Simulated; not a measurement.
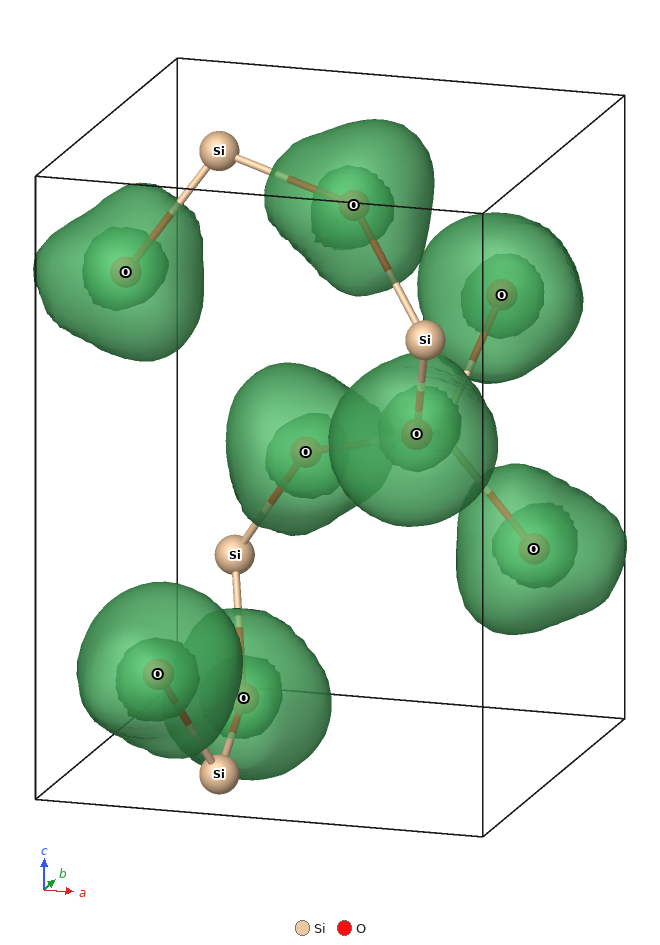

*SiO2. Isosurface of the ELF at 0.75 (green), seen slightly off an axis. Core shells and regions of very low density are left out. Sticks mark near contacts.*

Space group P4₁2₁2.

All numbers below come from Kohn-Sham DFT of a periodic cell, r2SCAN with rVV10, built-in PAW.

Core electrons are frozen (PAW), and the valence fields are smoothed inside the atomic spheres.

The calculation's input:

```
crystal:
  lattice:
    - [4.982, 0.0, 0.0]
    - [0.0, 4.982, 0.0]
    - [0.0, 0.0, 6.963]
  atoms:
    - { symbol: Si, position: [0.79897, 0.20103, 0.75] }
    - { symbol: Si, position: [0.70103, 0.70103, 0.5] }
    - { symbol: Si, position: [0.20103, 0.79897, 0.25] }
    - { symbol: Si, position: [0.29897, 0.29897, 0.0] }
    - { symbol: O, position: [0.10347, 0.23989, 0.82187] }
    - { symbol: O, position: [0.26011, 0.60347, 0.07187] }
    - { symbol: O, position: [0.89653, 0.76011, 0.32187] }
    - { symbol: O, position: [0.73989, 0.39653, 0.57187] }
    - { symbol: O, position: [0.60347, 0.26011, 0.92813] }
    - { symbol: O, position: [0.76011, 0.89653, 0.67813] }
    - { symbol: O, position: [0.39653, 0.73989, 0.42813] }
    - { symbol: O, position: [0.23989, 0.10347, 0.17813] }
hamiltonian:
  xc: r2scan
  pseudopotentials: { kind: paw }
  dispersion: rvv10
kpoints:
  mp_grid: { grid: [6, 6, 4] }
scf:
  occupations: { method: fermi_dirac, width: 0.05 }
output:
  forces: true
  stress: true
  eigenvalues: true
  write_density: true
  write_potential: true
  elf: true
  volumetric_format: npy
relax:
  f_tol: 0.01
  max_steps: 40
  cell: { stress_tol: 0.05 }
```

Command:

```sh
dft run input.yaml --threads 4 --pin off --max-ram 11264MiB --backend cpu --events-out ev --progress --plain --runs-dir out
```

Below, planes, directions and counts refer to the conventional cell (a = 4.90 Å, b = 4.90 Å, c = 6.74 Å, α = 90.00°, β = 90.00°, γ = 90.00°).

The fields are those of the run's last geometry, not of the input's.

Question: Describe the localisation domains.

Answer: The surface consists of eight regions on O in which the atom's valence shell and bonds are merged, counted in one cell of 12 atoms. Regions shared between cells count once. Profiles from the grid: Si–O (1.61 Å): the ELF peaks at about 0.85 between the atoms (a short, strongly polar bond).

Question: Does the calculation give a band gap?

Answer: It is gapped, with a Kohn–Sham gap of 6.4 eV at the computed k-points (the band edges may lie off the mesh, which would make the gap smaller).

Time and hardware: the run behind this (12 atoms in its input) needed 96 s (wall time) on 4 threads of Arm Neoverse V2, with a peak memory of 1 GiB. The host was shared with other jobs. The program was a development build.
